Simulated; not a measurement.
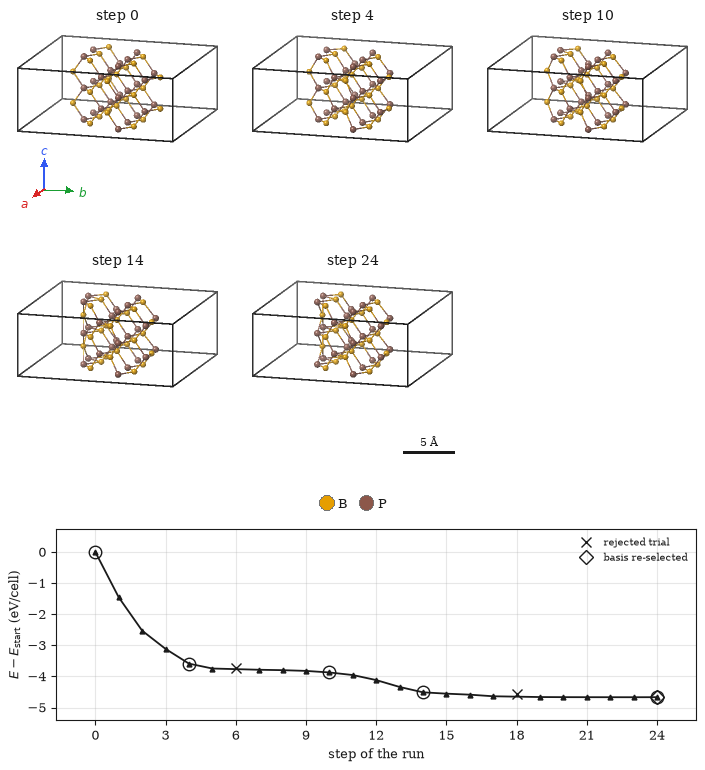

Frames of a relaxation of a wire of composition BP, marked on the history of the run. The picture is a ball-and-stick view of the 2 repeat of the cell, with the vacuum cut short (origin shifted), seen slightly off an axis.

Case: wire along [1 1 0], 20 atoms a period.

All numbers below come from DFT PBEsol, scalar-relativistic, plane waves, PAW.

Input file:
```yaml
crystal:
  lattice:
    - [17.0, 0.0, 0.0]
    - [0.0, 18.3, 0.0]
    - [0.0, 0.0, 3.196244792]
  atoms:
    - { symbol: B, position: [0.5470035999, 0.7470039745, 0.0], spin: 0.3 }
    - { symbol: B, position: [0.5470035999, 0.5, 0.0], spin: 0.3 }
    - { symbol: B, position: [0.5470035999, 0.2529960255, 0.0], spin: 0.3 }
    - { symbol: P, position: [0.5470035999, 0.5617509936, 0.5], spin: 0.3 }
    - { symbol: P, position: [0.5470035999, 0.3147470191, 0.5], spin: 0.3 }
    - { symbol: B, position: [0.4529964001, 0.6235019873, 0.5], spin: 0.3 }
    - { symbol: B, position: [0.4529964001, 0.3764980127, 0.5], spin: 0.3 }
    - { symbol: P, position: [0.2649820006, 0.4382490064, 0.0], spin: 0.3 }
    - { symbol: P, position: [0.6410107996, 0.6852529809, 0.0], spin: 0.3 }
    - { symbol: P, position: [0.6410107996, 0.4382490064, 0.0], spin: 0.3 }
    - { symbol: B, position: [0.2649820006, 0.3764980127, 0.5], spin: 0.3 }
    - { symbol: B, position: [0.6410107996, 0.6235019873, 0.5], spin: 0.3 }
    - { symbol: B, position: [0.6410107996, 0.3764980127, 0.5], spin: 0.3 }
    - { symbol: P, position: [0.4529964001, 0.6852529809, 0.0], spin: 0.3 }
    - { symbol: P, position: [0.4529964001, 0.4382490064, 0.0], spin: 0.3 }
    - { symbol: B, position: [0.3589892004, 0.5, 0.0], spin: 0.3 }
    - { symbol: B, position: [0.7350179994, 0.5, 0.0], spin: 0.3 }
    - { symbol: P, position: [0.3589892004, 0.5617509936, 0.5], spin: 0.3 }
    - { symbol: P, position: [0.3589892004, 0.3147470191, 0.5], spin: 0.3 }
    - { symbol: P, position: [0.7350179994, 0.5617509936, 0.5], spin: 0.3 }
basis:
  ecutwfc: 420
kpoints:
  mp_grid: { grid: [1, 1, 10] }
hamiltonian:
  xc: pbesol
scf:
  occupations: { method: gaussian, width: 0.05 }
  lower_state_search: "off"
output:
  forces: true
  stress: true
  eigenvalues: true
  populations: true
  write_density: true
  write_potential: true
  elf: true
  volumetric_format: npy
magnetization:
  spin_polarized: true
relax:
  adjacent_minimum: "off"
  f_tol: 0.02
  max_steps: 45
  cell: { fix: [a, b, alpha, beta, gamma], stress_tol: 0.03 }
```

Run as
```bash
dft run input.yaml --threads 4 --pin off --max-ram 11264MiB --backend cpu --events-out ev --progress --plain --runs-dir out
```

What happens along the run?

Answer. Over 21 accepted moves (24 points after the start) the energy falls by 4.668 eV per cell of the calculation. The largest force component goes from 2.7 to 0.018 eV/Å. The line search rejected the trial steps at points 6, 18 of the run, counted from 0. The SCF was repeated once at an unchanged geometry on a basis and grid sized afresh for the cell, which shifted the energy by 1.5 meV per cell of the calculation at most. The atom that moves furthest relative to the centre of the atoms is B3 (1.66 Å). By element the largest moves are B 1.66 Å, P 0.60 Å. Along the periodic axis the drawn cell goes c 6.392 → 6.332 Å (−1.0 %). Among the contacts that change: B3–P19 3.748 → 2.229 Å, B3–P15 3.748 → 2.440 Å, B3–B7 3.196 → 2.066 Å, B7–B11 3.196 → 2.287 Å. New near contacts form, among them: B3–P19 (3.75 → 2.23 Å). Bond angles that change, for instance: P9–B1–P14 109.5° → 172.4°, B3–P5–B7 109.5° → 58.4°, B7–P19–B11 109.5° → 72.0°. The program noted that the starting moments weren't kept. The run may lie on a higher electronic state than the lowest, so the end point isn't shown to be the ground-state structure. Energy changes below include the shifts from bases selected anew. From step 0 to 4: B1 moves most (0.66 Å), energy −3.589 eV per cell of the calculation. From step 4 to 10: B3 moves most (0.53 Å), energy −0.284 eV per cell of the calculation. From step 10 to 14: B3 moves most (0.76 Å), energy −0.638 eV per cell of the calculation. From step 14 to 24: B3 moves most (0.42 Å), energy −0.156 eV per cell of the calculation.

Timing: the PBEsol cell relaxation behind this (20 atoms in its input) took 26 min (wall time) on 4 threads of Arm Neoverse V1, with a peak memory of 2.5 GiB. The host was shared with other jobs. The program was a development build.
